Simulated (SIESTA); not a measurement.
**A series of single points on W**

System: W (Im-3m, 1 atom in the cell).
Method: Kohn-Sham DFT of a periodic cell, PBEsol, PseudoDojo 0.4 standard, converted to PSML, no spin polarisation (SIESTA 5.4.2).

The 7 runs differ only in the geometry, by an even scaling of the cell at fixed fractional positions. The structure derives from an entry of the Crystallography Open Database.

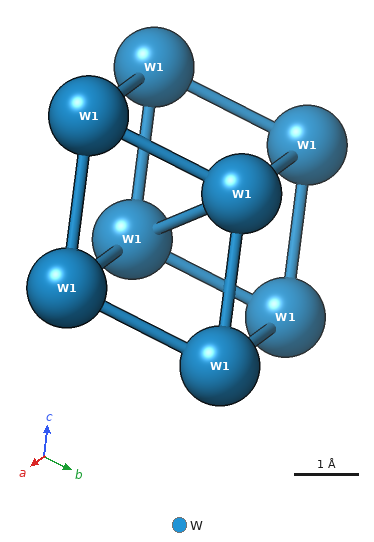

Figure 1. The structure of run 4 (ball-and-stick view of the cell of the calculation, seen slightly off an axis; atoms are numbered from 1 in the order of the input). An atom can appear more than once, as a periodic image.

### Input of run 4
```
SystemName                      Tungsten
SystemLabel                     W
NumberOfSpecies                 1
NumberOfAtoms                   1
%block ChemicalSpeciesLabel
  1  74 W
%endblock ChemicalSpeciesLabel

LatticeConstant                 1.0 Ang
%block LatticeVectors
    -1.5823450000     1.5823450000     1.5823450000
     1.5823450000    -1.5823450000     1.5823450000
     1.5823450000     1.5823450000    -1.5823450000
%endblock LatticeVectors
AtomicCoordinatesFormat         Fractional
%block AtomicCoordinatesAndAtomicSpecies
     0.0000000000     0.0000000000     0.0000000000  1  W
%endblock AtomicCoordinatesAndAtomicSpecies

%block kgrid.MonkhorstPack
   12   0   0  0.0
    0  12   0  0.0
    0   0  12  0.0
%endblock kgrid.MonkhorstPack
XC.Functional                   GGA
XC.Authors                      PBEsol
PAO.BasisSize                   DZP
PAO.EnergyShift                 0.003 Ry
Mesh.Cutoff                     800 Ry
OccupationFunction              FD
ElectronicTemperature           0.05 eV
MaxSCFIterations                120
SCF.MustConverge                false
SCF.Mixer.Method                Pulay
SCF.Mixer.Weight                0.25
SCF.Mixer.History               8
SCF.DM.Tolerance                5.0e-05
SCF.H.Tolerance                 1.0e-03 eV
WriteForces                     true
Charge.Mulliken                 end
Charge.Hirshfeld                end
Charge.Voronoi                  end
SaveRho                         true
SaveElectrostaticPotential      true
%block PAO.Basis
  W 5
  n=5 0 2
    3.045 0.000
  n=6 0 2
    7.595 0.000
  n=5 1 2
    3.655 0.000
  n=6 1 1
    7.595
  n=5 2 2
    6.615 0.000
%endblock PAO.Basis
```

Command:
```bash
siesta W.fdf > W.out 2>&1
```

Run 3 has the same physical settings and fractional positions; its lattice vectors (Å) are:
```
  -1.571725    1.571725    1.571725
   1.571725   -1.571725    1.571725
   1.571725    1.571725   -1.571725
```

### Results, with one run withheld

| run | volume per atom (Å³) | free energy per atom, from the lowest run given (meV) | pressure (GPa) |
| --- | --- | --- | --- |
| 1 | 14.897 | 72.93 | 24.86 |
| 2 | 15.214 | 32.61 | 16.08 |
| 3 | 15.531 | ? | ? |
| 4 | 15.848 | 0.00 | 0.86 |
| 5 | 16.165 | 4.80 | −5.55 |
| 6 | 16.482 | 21.73 | −11.42 |
| 7 | 16.798 | 49.44 | −16.52 |

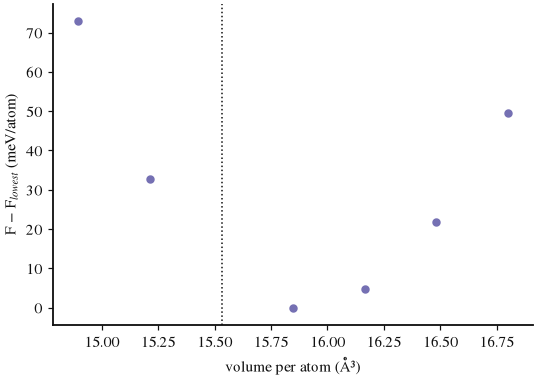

Figure 2. Free energy per atom of the runs given; the dotted line marks run 3.

Estimate the energy of run 3 from the others.

A cubic polynomial in V^(−2/3) (the Birch–Murnaghan form), fitted to the 6 runs given, misses them by at most 0.06 meV per atom. With x = V^(−2/3) − 0.15830 Å⁻², it reads F = −0.05151 + 256.32 x + 1.5023e+06 x² + 9.6315e+05 x³ (meV per atom). At run 3 it gives 8.82 meV per atom, and the run itself gives 8.80. The slope of the fit gives a pressure −dF/dV of 8.08 GPa there, and the run prints 8.18 GPa. The two needn't agree exactly: the fit is approximate, and the printed stress carries an error of its own. The fit has its minimum at 15.890 Å³ per atom, where V d²F/dV² gives 337 GPa: the bulk modulus at this level, since symmetry fixes the shape and the positions.

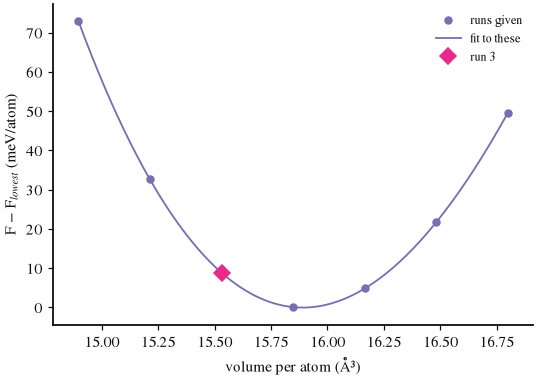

Figure 3. The fit and the withheld run.

### Some lines of the output (run 3)
```
[...]
outcell: Cell volume (Ang**3)        :     15.5306
stepf: Fermi-Dirac step function
siesta: Etot    =     -2062.742987
siesta: FreeEng =     -2062.745527
        iscf     Eharris(eV)        E_KS(eV)     FreeEng(eV)     dDmax    Ef(eV) dHmax(eV)
siesta: E_KS(eV) =            -2063.0998
siesta: E_KS - E_eggbox =     -2063.0998
siesta: Etot    =     -2063.099800
siesta: FreeEng =     -2063.104848
siesta:         Fermi =      -4.653835
siesta: Cell volume =         15.530649 Ang**3
    Orbital volume contribution        =           1.147093 eV
```

Notes: Points of doubt noted for this run: mulliken charges mean little with such far-reaching orbitals. Spin–orbit coupling is left out, which matters for W. With a small basis of atomic orbitals these values can differ much from converged plane-wave results.

Time and hardware: 7 timed runs behind this (PBEsol single point) took 35 to 40 s of wall time each (median 37 s), on one thread of Arm Neoverse V1. The hosts were shared, so the times are rough.
